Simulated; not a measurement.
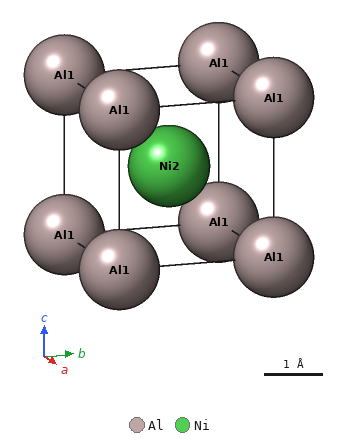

**Figure 1.** The input geometry (spheres-only view of the cell of the calculation, seen slightly off an axis; atoms are numbered from 1 in the order of the input).

Run report: AlNi, elastic-constant calculation (part 1 of 2)

AlNi (2 atoms in the cell), computed with DFT PBEsol, scalar-relativistic, plane waves, PAW, no spin polarisation.

The structure derives from a Materials Project entry. Some settings of this run were made unusual or wrong on purpose. Figures and captions count atoms from 1; the log counts them from 0 in places.

**The input**
```yaml
crystal:
  lattice:
    - [2.0240845325, -2.0240834519, 0.0]
    - [2.0240845325, 2.0240834519, 0.0]
    - [0.0, 0.0, 2.8647504709]
  atoms:
    - { symbol: Al, position: [0.0, 0.0, 0.0] }
    - { symbol: Ni, position: [0.5, 0.5, 0.5] }
basis:
  ecutwfc: 100
kpoints:
  mp_grid: { grid: [16, 16, 14] }
hamiltonian:
  xc: pbesol
scf:
  occupations: { method: fermi_dirac, width: 0.15 }
  max_iter: 50
output:
  forces: true
  stress: true
  eigenvalues: true
elastic:
  mode: relaxed_ion
  stencil: two_point
```

Run on 1 thread of Arm Neoverse V2, 24 GiB of memory available, shared host.

Command:
```bash
dft run input.yaml --threads 1 --pin off --max-ram 3072MiB --backend cpu --events-out ev --progress --plain --runs-dir out
```

**Output**
```
Warning: crystal.lattice, of which some number shows no typed digit to judge by, misses the space group found at crystal.symmetry.tolerance 1.0e-5 by more than rounding, which is why this is a warning: the operation that it misses by the most changes a squared length by the fraction 1.07e-6, and from 1e-6 on that is taken for a strain and not for rounding. The run uses the lattice that is a stretch of the typed one, with no rotation, onto the one that keeps every operation to a double's rounding (on a very oblique basis the stretch itself rounds by more); the deck's lattice vector that moved farthest moved by 7.64e-7 Å. To run the lattice as typed, set crystal.symmetry.tolerance under 1.06e-6, the least fraction by which an operation that the lattice misses changes a squared length (the same key also sets how far an atom may lie from its image, so lowering it can lose operations that the atoms keep only within it), or set crystal.symmetry.detect: false (a key that needs symmetry detection or time reversal refuses this as the deck is read). crystal.lattice made exact, in Å and degrees: [[2.024083992200072, -2.024083992200072, 0.0], [2.024083992200072, 2.024083992200072, 0.0], [0.0, 0.0, 2.8647504709]]. Pasted over the deck's crystal.lattice, beside positions in fractional coordinates, it runs the same cell (given as lengths and angles, that cell in the form's own orientation, a rigid turn of the misfit's size from the one run here, for which a checkpoint.post_process_only pass over this run's state can be refused: where this run relaxes nothing, give such a pass this deck's own crystal.lattice, as typed; behind a relaxation, as crystal.lattice, the state's own cell, identity.cell in its checkpoint.json), and a matrix so pasted ends this notice, except on a very skew basis of the lattice, where the rounding of the pasted numbers themselves can read as a misfit: the cell is then moved again, and that move is told again. The lattice as run is in this notice's lattice.as_run_ang field (Run.prep()["deck_notices"] in Python, the deck_notice line of an events file, deck_notices of dft run --dry-run=json, or deck_notices in record.json in the deck's checkpoint.write directory).
Warning: basis.ecutwfc = 100 eV is below the records' recommended 420 eV, and the density's cutoff is lower with it unless basis.ecutrho_ratio is high enough to keep the records' density cutoff: compare with a run at a higher cutoff
Engine: dft, aarch64-unknown-linux-gnu
Pseudopotentials: kind: paw
Pseudopotential: Al, paw, valence charge 3, recommended cutoff 420 eV (normal), Al.paw
Pseudopotential: Ni, paw, valence charge 18, recommended cutoff 420 eV (normal), Ni.paw
Functional definition: PBEsol
  exchange = pbesol_x
  correlation = pbesol_c
Crystal: 2 atoms, lattice volume = 23.473 Å³
Basis set: ecut = 100 eV, 57 PW (Γ), exchange–correlation on 20×20×20 points (8 copies of the dense FFT grid, shifted against one another)
Bands: 15, of which v1, the nominal top of the filled ones, is band 11 counted from 1 (10 counted from 0)
Symmetry: 16 space group operations
Space group: P4/mmm (ITA 123), of the structure as read, at distance tolerance 2.9e-5 Å
k-points: 360 of 3584
Non-local potential: Al, projectors of the file, l = 0: 2, l = 1: 2, l = 2: 1
Non-local potential: Ni, projectors of the file, l = 0: 3, l = 1: 2, l = 2: 3, l = 3: 1
PAW form: soft (Blöchl's): semilocal exchange-correlation on the pseudo side does not see the compensation charge
PAW frozen core: Al, regenerated for the run's functional, and the local potential with it (the file was generated under x = pbe(κ = 0.804, μ = 0.2195149727645171), c = pbe(β = 0.06672455060314922))
PAW frozen core: Ni, regenerated for the run's functional, and the local potential with it (the file was generated under x = pbe(κ = 0.804, μ = 0.2195149727645171), c = pbe(β = 0.06672455060314922))
PAW one-centre angular grid: Al, 110 points (default); XC on 64 Gauss nodes
PAW one-centre angular grid: Ni, 590 points (default); XC on 64 Gauss nodes
Initial density: superposition of atomic densities (neutral atoms: chi_scale 0, normalization atom), corrected by the library's trained network
Initial wavefunctions: pseudopotential atomic-orbital guess
Functional: x = pbesol(κ = 0.804, μ = 0.12345679012345678), c = pbesol(β = 0.046)
SCF iter   1: F=—  HF=-6145.276209 eV  |F-HF|=—  |Δ(HF+E_count)|=         —  Δρ=2.07e0  dr2=6.77e2  ethr=1.77e-3  ⟨swp⟩=1.1  Hψ=19250  notcnv=0
preconditioner: auto → LDOS  [metal: Δε(μ)=0.014 eV  Ē_g=13.149 eV  σ=0.150 eV  W_gap=0.02  n_scr=6 (ndim 8)  ℏωp=27.6 eV  f_vac=0.139  D(μ)=0.91/eV (n_scr^D=6)  β→1.0]
SCF iter   2: F=—  HF=-5885.802554 eV  |F-HF|=—  |Δ(HF+E_count)|=    2.59e2  Δρ=9.03e-1  dr2=1.65e2  ethr=1.77e-3  ⟨swp⟩=5.4  Hψ=29696  notcnv=0  defer=3
preconditioner: auto → none  [metal: Δε(μ)=0.018 eV  Ē_g=16.137 eV  σ=0.150 eV  W_gap=0.03  n_scr=6 (ndim 8)  ℏωp=16.5 eV  f_vac=0.012  D(μ)=0.57/eV (n_scr^D=0)  β→0.5]
SCF iter   3: F=—  HF=-5787.360323 eV  |F-HF|=—  |Δ(HF+E_count)|=    9.84e1  Δρ=2.17e-1  dr2=1.41e1  ethr=1.77e-3  ⟨swp⟩=3.8  Hψ=17680  notcnv=0  defer=9
SCF iter   4: F=—  HF=-5790.316916 eV  |F-HF|=—  |Δ(HF+E_count)|=    2.96e0  Δρ=2.94e-1  dr2=2.51e1  ethr=1.77e-3  ⟨swp⟩=1.0  Hψ=34897  notcnv=0
automatic band count: the SCF goes on with 19 bands, as 15 were too few: the levels above may hold too much charge
SCF iter   5: F=—  HF=-5782.585286 eV  |F-HF|=—  |Δ(HF+E_count)|=    7.73e0  Δρ=1.43e-1  dr2=5.87e0  ethr=1.77e-3  ⟨swp⟩=2.3  Hψ=14165  notcnv=0  defer=612
SCF iter   6: F=—  HF=-5780.108084 eV  |F-HF|=—  |Δ(HF+E_count)|=    2.48e0  Δρ=3.87e-2  dr2=4.13e-1  ethr=1.77e-3  ⟨swp⟩=2.4  Hψ=13281  notcnv=0  defer=664
SCF iter   7: F=—  HF=-5779.947821 eV  |F-HF|=—  |Δ(HF+E_count)|=   1.60e-1  Δρ=1.56e-2  dr2=6.33e-2  ethr=1.77e-3  ⟨swp⟩=1.6  Hψ=10106  notcnv=0  defer=641
SCF iter   8: F=—  HF=-5779.919875 eV  |F-HF|=—  |Δ(HF+E_count)|=   2.79e-2  Δρ=3.27e-3  dr2=3.07e-3  ethr=3.02e-4  ⟨swp⟩=1.0  Hψ=6583  notcnv=0  defer=629
SCF iter   9: F=—  HF=-5779.918450 eV  |F-HF|=—  |Δ(HF+E_count)|=   1.42e-3  Δρ=4.30e-4  dr2=5.05e-5  ethr=1.46e-5  ⟨swp⟩=1.1  Hψ=8404  notcnv=0  defer=638
SCF iter  10: F=—  HF=-5779.906156 eV  |F-HF|=—  |Δ(HF+E_count)|=   1.23e-2  Δρ=1.16e-4  dr2=4.05e-6  ethr=2.41e-7  ⟨swp⟩=2.1  Hψ=8636  notcnv=0  defer=638
SCF iter  11: F=—  HF=-5779.906155 eV  |F-HF|=—  |Δ(HF+E_count)|=   1.23e-6  Δρ=4.45e-5  dr2=6.21e-7  ethr=1.93e-8  ⟨swp⟩=1.0  Hψ=6174  notcnv=0  defer=638
SCF iter  12: F=—  HF=-5779.906157 eV  |F-HF|=—  |Δ(HF+E_count)|=   1.63e-6  Δρ=7.78e-6  dr2=8.07e-9  ethr=2.96e-9  ⟨swp⟩=2.0  Hψ=7301  notcnv=0  defer=638
SCF iter  13: F=—  HF=-5779.906157 eV  |F-HF|=—  |Δ(HF+E_count)|=   3.49e-9  Δρ=8.74e-7  dr2=2.16e-10  ethr=3.84e-11  ⟨swp⟩=1.1  Hψ=6238  notcnv=0  defer=638
SCF iter  14: F=—  HF=-5779.906157 eV  |F-HF|=—  |Δ(HF+E_count)|=  9.91e-11  Δρ=6.17e-8  dr2=9.66e-13  ethr=1.03e-12  ⟨swp⟩=1.9  Hψ=7069  notcnv=0  defer=638
SCF iter  15: F=-5779.906157 eV  HF=-5779.906157 eV  |F-HF|=9.09e-13  |Δ(HF+E_count)|=  2.73e-12  Δρ=1.12e-8  dr2=2.93e-14  ethr=1.00e-12  ⟨swp⟩=7.2  Hψ=21990  notcnv=0
SCF 1 converged in 15 iterations: F = -5779.906157 eV  dr2 = 2.93e-14
  greatest PAW one-centre occupation: 1.467 electrons in one spin orbital (limit 2), on the Ni atom at site 1 (counted from 0), in its partial waves of l = 2
Crystal: 2 atoms, lattice volume = 23.426 Å³
Bands: 19, of which v1, the nominal top of the filled ones, is band 11 counted from 1 (10 counted from 0)
Symmetry: 8 space group operations
k-points: 584 of 3584
Initial density: handed on by an earlier stage of this run
Initial wavefunctions: those handed on with the density
iter 1 solved again at ethr=9.88e-6 eV; its pass at ethr=3.10e-3 eV (dr2=2.08e-3 eV) is discarded
SCF iter   1: F=—  HF=-5780.339993 eV  |F-HF|=—  |Δ(HF+E_count)|=         —  Δρ=3.42e-3  dr2=2.08e-3  ethr=9.88e-6  ⟨swp⟩=1.0  Hψ=46886  notcnv=0
preconditioner: auto → LDOS  [metal: Δε(μ)=0.007 eV  Ē_g=19.470 eV  σ=0.150 eV  W_gap=0.01  n_scr=6 (ndim 8)  ℏωp=27.6 eV  f_vac=0.013  D(μ)=0.89/eV (n_scr^D=6)  β→1.0]
SCF iter   2: F=—  HF=-5780.339097 eV  |F-HF|=—  |Δ(HF+E_count)|=   8.96e-4  Δρ=1.07e-3  dr2=1.45e-4  ethr=9.88e-6  ⟨swp⟩=1.5  Hψ=11478  notcnv=0
SCF iter   3: F=—  HF=-5780.339034 eV  |F-HF|=—  |Δ(HF+E_count)|=   6.30e-5  Δρ=1.47e-4  dr2=4.90e-6  ethr=6.90e-7  ⟨swp⟩=2.0  Hψ=12664  notcnv=0
SCF iter   4: F=—  HF=-5780.326525 eV  |F-HF|=—  |Δ(HF+E_count)|=   1.25e-2  Δρ=1.03e-4  dr2=2.98e-6  ethr=2.33e-8  ⟨swp⟩=2.0  Hψ=16305  notcnv=0
SCF iter   5: F=—  HF=-5780.326523 eV  |F-HF|=—  |Δ(HF+E_count)|=   1.22e-6  Δρ=4.61e-5  dr2=5.77e-7  ethr=1.42e-8  ⟨swp⟩=1.1  Hψ=10037  notcnv=0
SCF iter   6: F=—  HF=-5780.326523 eV  |F-HF|=—  |Δ(HF+E_count)|=   1.23e-7  Δρ=1.54e-5  dr2=5.10e-8  ethr=2.75e-9  ⟨swp⟩=2.0  Hψ=12226  notcnv=0
SCF iter   7: F=—  HF=-5780.326523 eV  |F-HF|=—  |Δ(HF+E_count)|=   1.96e-8  Δρ=1.59e-6  dr2=3.79e-10  ethr=2.43e-10  ⟨swp⟩=2.0  Hψ=11439  notcnv=0
SCF iter   8: F=—  HF=-5780.326523 eV  |F-HF|=—  |Δ(HF+E_count)|=  1.16e-10  Δρ=1.11e-7  dr2=1.74e-12  ethr=1.80e-12  ⟨swp⟩=2.0  Hψ=11716  notcnv=0
SCF iter   9: F=—  HF=-5780.326523 eV  |F-HF|=—  |Δ(HF+E_count)|=  9.09e-13  Δρ=2.44e-8  dr2=1.42e-13  ethr=1.00e-12  ⟨swp⟩=3.4  Hψ=24317  notcnv=0
SCF iter  10: F=-5780.326523 eV  HF=-5780.326523 eV  |F-HF|=9.09e-13  |Δ(HF+E_count)|=    0.00e0  Δρ=8.24e-9  dr2=1.59e-14  ethr=1.00e-12  ⟨swp⟩=3.0  Hψ=22020  notcnv=0
SCF 2 converged in 10 iterations: F = -5780.326523 eV  dr2 = 1.59e-14
  greatest PAW one-centre occupation: 1.464 electrons in one spin orbital (limit 2), on the Ni atom at site 1 (counted from 0), in its partial waves of l = 2
Crystal: 2 atoms, lattice volume = 23.520 Å³
iter 1 solved again at ethr=2.39e-5 eV; its pass at ethr=3.10e-3 eV (dr2=5.02e-3 eV) is discarded
SCF iter   1: F=—  HF=-5780.361100 eV  |F-HF|=—  |Δ(HF+E_count)|=         —  Δρ=4.95e-3  dr2=5.02e-3  ethr=2.39e-5  ⟨swp⟩=1.0  Hψ=47018  notcnv=0
preconditioner: auto → LDOS  [metal: Δε(μ)=0.003 eV  Ē_g=19.505 eV  σ=0.150 eV  W_gap=0.00  n_scr=6 (ndim 8)  ℏωp=27.5 eV  f_vac=0.013  D(μ)=0.96/eV (n_scr^D=6)  β→1.0]
SCF iter   2: F=—  HF=-5780.358671 eV  |F-HF|=—  |Δ(HF+E_count)|=   2.43e-3  Δρ=1.87e-3  dr2=4.24e-4  ethr=2.39e-5  ⟨swp⟩=1.8  Hψ=12665  notcnv=0
SCF iter   3: F=—  HF=-5780.358475 eV  |F-HF|=—  |Δ(HF+E_count)|=   1.96e-4  Δρ=2.23e-4  dr2=8.14e-6  ethr=2.02e-6  ⟨swp⟩=1.1  Hψ=10291  notcnv=0
SCF iter   4: F=—  HF=-5780.346474 eV  |F-HF|=—  |Δ(HF+E_count)|=   1.20e-2  Δρ=1.02e-4  dr2=1.77e-6  ethr=3.88e-8  ⟨swp⟩=2.0  Hψ=15727  notcnv=0
SCF iter   5: F=—  HF=-5780.346475 eV  |F-HF|=—  |Δ(HF+E_count)|=   9.86e-7  Δρ=4.12e-5  dr2=3.26e-7  ethr=8.41e-9  ⟨swp⟩=1.0  Hψ=9995  notcnv=0
SCF iter   6: F=—  HF=-5780.346474 eV  |F-HF|=—  |Δ(HF+E_count)|=   1.13e-7  Δρ=3.22e-6  dr2=2.95e-9  ethr=1.55e-9  ⟨swp⟩=1.8  Hψ=10642  notcnv=0
SCF iter   7: F=—  HF=-5780.346474 eV  |F-HF|=—  |Δ(HF+E_count)|=  9.40e-10  Δρ=1.20e-6  dr2=3.61e-10  ethr=1.41e-11  ⟨swp⟩=2.0  Hψ=11886  notcnv=0
SCF iter   8: F=—  HF=-5780.346474 eV  |F-HF|=—  |Δ(HF+E_count)|=  1.36e-10  Δρ=1.26e-7  dr2=3.39e-12  ethr=1.72e-12  ⟨swp⟩=1.8  Hψ=11022  notcnv=0
SCF iter   9: F=-5780.346474 eV  HF=-5780.346474 eV  |F-HF|=1.82e-12  |Δ(HF+E_count)|=  1.82e-12  Δρ=9.01e-9  dr2=1.74e-14  ethr=1.00e-12  ⟨swp⟩=2.2  Hψ=30270  notcnv=0
SCF 3 converged in 9 iterations: F = -5780.346474 eV  dr2 = 1.74e-14
  greatest PAW one-centre occupation: 1.477 electrons in one spin orbital (limit 2), on the Ni atom at site 1 (counted from 0), in its partial waves of l = 2
iter 1 solved again at ethr=1.01e-5 eV; its pass at ethr=3.10e-3 eV (dr2=2.12e-3 eV) is discarded
SCF iter   1: F=—  HF=-5780.210165 eV  |F-HF|=—  |Δ(HF+E_count)|=         —  Δρ=3.23e-3  dr2=2.12e-3  ethr=1.01e-5  ⟨swp⟩=1.0  Hψ=28915  notcnv=0
preconditioner: auto → LDOS  [metal: Δε(μ)=0.009 eV  Ē_g=19.460 eV  σ=0.150 eV  W_gap=0.01  n_scr=6 (ndim 8)  ℏωp=27.6 eV  f_vac=0.013  D(μ)=0.88/eV (n_scr^D=6)  β→1.0]
SCF iter   2: F=—  HF=-5780.209261 eV  |F-HF|=—  |Δ(HF+E_count)|=   9.04e-4  Δρ=1.15e-3  dr2=1.58e-4  ethr=1.01e-5  ⟨swp⟩=1.8  Hψ=7413  notcnv=0
SCF iter   3: F=—  HF=-5780.209197 eV  |F-HF|=—  |Δ(HF+E_count)|=   6.40e-5  Δρ=1.74e-4  dr2=6.04e-6  ethr=7.51e-7  ⟨swp⟩=1.6  Hψ=7127  notcnv=0
SCF iter   4: F=—  HF=-5780.196700 eV  |F-HF|=—  |Δ(HF+E_count)|=   1.25e-2  Δρ=1.06e-4  dr2=3.13e-6  ethr=2.88e-8  ⟨swp⟩=2.0  Hψ=9915  notcnv=0
SCF iter   5: F=—  HF=-5780.196698 eV  |F-HF|=—  |Δ(HF+E_count)|=   2.45e-6  Δρ=4.68e-5  dr2=5.86e-7  ethr=1.49e-8  ⟨swp⟩=1.0  Hψ=6170  notcnv=0
SCF iter   6: F=—  HF=-5780.196699 eV  |F-HF|=—  |Δ(HF+E_count)|=   9.51e-7  Δρ=1.36e-5  dr2=4.13e-8  ethr=2.79e-9  ⟨swp⟩=2.0  Hψ=7512  notcnv=0
SCF iter   7: F=—  HF=-5780.196699 eV  |F-HF|=—  |Δ(HF+E_count)|=   1.59e-8  Δρ=9.68e-7  dr2=1.21e-10  ethr=1.96e-10  ⟨swp⟩=2.0  Hψ=7071  notcnv=0
SCF iter   8: F=—  HF=-5780.196699 eV  |F-HF|=—  |Δ(HF+E_count)|=  1.18e-11  Δρ=1.66e-7  dr2=7.06e-12  ethr=5.76e-13 (applied; sched 1.00e-12)  ⟨swp⟩=1.8  Hψ=6926  notcnv=0
SCF iter   9: F=—  HF=-5780.196699 eV  |F-HF|=—  |Δ(HF+E_count)|=    0.00e0  Δρ=6.07e-8  dr2=9.06e-13  ethr=3.36e-14 (applied; sched 1.00e-12)  ⟨swp⟩=1.1  Hψ=6220  notcnv=0
SCF iter  10: F=-5780.196699 eV  HF=-5780.196699 eV  |F-HF|=9.09e-13  |Δ(HF+E_count)|=  9.09e-13  Δρ=7.64e-9  dr2=1.34e-14  ethr=1.00e-12  ⟨swp⟩=2.2  Hψ=17294  notcnv=0
SCF 4 converged in 10 iterations: F = -5780.196699 eV  dr2 = 1.34e-14
  greatest PAW one-centre occupation: 1.460 electrons in one spin orbital (limit 2), on the Ni atom at site 1 (counted from 0), in its partial waves of l = 2
iter 1 solved again at ethr=2.84e-5 eV; its pass at ethr=3.10e-3 eV (dr2=5.96e-3 eV) is discarded
SCF iter   1: F=—  HF=-5780.375285 eV  |F-HF|=—  |Δ(HF+E_count)|=         —  Δρ=5.39e-3  dr2=5.96e-3  ethr=2.84e-5  ⟨swp⟩=1.0  Hψ=28996  notcnv=0
preconditioner: auto → LDOS  [metal: Δε(μ)=0.023 eV  Ē_g=19.503 eV  σ=0.150 eV  W_gap=0.04  n_scr=6 (ndim 8)  ℏωp=27.5 eV  f_vac=0.013  D(μ)=0.96/eV (n_scr^D=6)  β→1.0]
SCF iter   2: F=—  HF=-5780.372484 eV  |F-HF|=—  |Δ(HF+E_count)|=   2.80e-3  Δρ=2.04e-3  dr2=4.67e-4  ethr=2.84e-5  ⟨swp⟩=1.8  Hψ=7506  notcnv=0
SCF iter   3: F=—  HF=-5780.372292 eV  |F-HF|=—  |Δ(HF+E_count)|=   1.92e-4  Δρ=3.29e-4  dr2=2.04e-5  ethr=2.22e-6  ⟨swp⟩=1.3  Hψ=6662  notcnv=0
SCF iter   4: F=—  HF=-5780.360380 eV  |F-HF|=—  |Δ(HF+E_count)|=   1.19e-2  Δρ=1.24e-4  dr2=2.31e-6  ethr=9.70e-8  ⟨swp⟩=2.0  Hψ=8985  notcnv=0
SCF iter   5: F=—  HF=-5780.360380 eV  |F-HF|=—  |Δ(HF+E_count)|=   3.78e-7  Δρ=3.48e-5  dr2=2.21e-7  ethr=1.10e-8  ⟨swp⟩=1.1  Hψ=6193  notcnv=0
SCF iter   6: F=—  HF=-5780.360380 eV  |F-HF|=—  |Δ(HF+E_count)|=   6.29e-8  Δρ=5.16e-6  dr2=6.21e-9  ethr=1.05e-9  ⟨swp⟩=1.9  Hψ=6675  notcnv=0
SCF iter   7: F=—  HF=-5780.360380 eV  |F-HF|=—  |Δ(HF+E_count)|=   2.01e-9  Δρ=1.23e-6  dr2=3.27e-10  ethr=2.96e-11  ⟨swp⟩=1.9  Hψ=7298  notcnv=0
SCF iter   8: F=—  HF=-5780.360380 eV  |F-HF|=—  |Δ(HF+E_count)|=  9.19e-11  Δρ=2.19e-7  dr2=9.96e-12  ethr=1.56e-12  ⟨swp⟩=1.4  Hψ=6373  notcnv=0
SCF iter   9: F=—  HF=-5780.360380 eV  |F-HF|=—  |Δ(HF+E_count)|=  5.46e-12  Δρ=2.41e-8  dr2=1.21e-13  ethr=4.74e-14 (applied; sched 1.00e-12)  ⟨swp⟩=1.5  Hψ=6464  notcnv=0
SCF iter  10: F=-5780.360380 eV  HF=-5780.360380 eV  |F-HF|=9.09e-13  |Δ(HF+E_count)|=  9.09e-13  Δρ=1.64e-9  dr2=4.41e-16  ethr=1.00e-12  ⟨swp⟩=3.0  Hψ=13823  notcnv=0
SCF 5 converged in 10 iterations: F = -5780.360380 eV  dr2 = 4.41e-16
  greatest PAW one-centre occupation: 1.479 electrons in one spin orbital (limit 2), on the Ni atom at site 1 (counted from 0), in its partial waves of l = 2
Symmetry: 4 space group operations
k-points: 962 of 3584
iter 1 solved again at ethr=2.78e-6 eV; its pass at ethr=3.10e-3 eV (dr2=5.83e-4 eV) is discarded
```

The PBEsol elastic-constant run behind this (2 atoms in its input) needed 30 s of wall time on one thread of Arm Neoverse V2. The machine was shared, so the time is rough. The program was a development build.
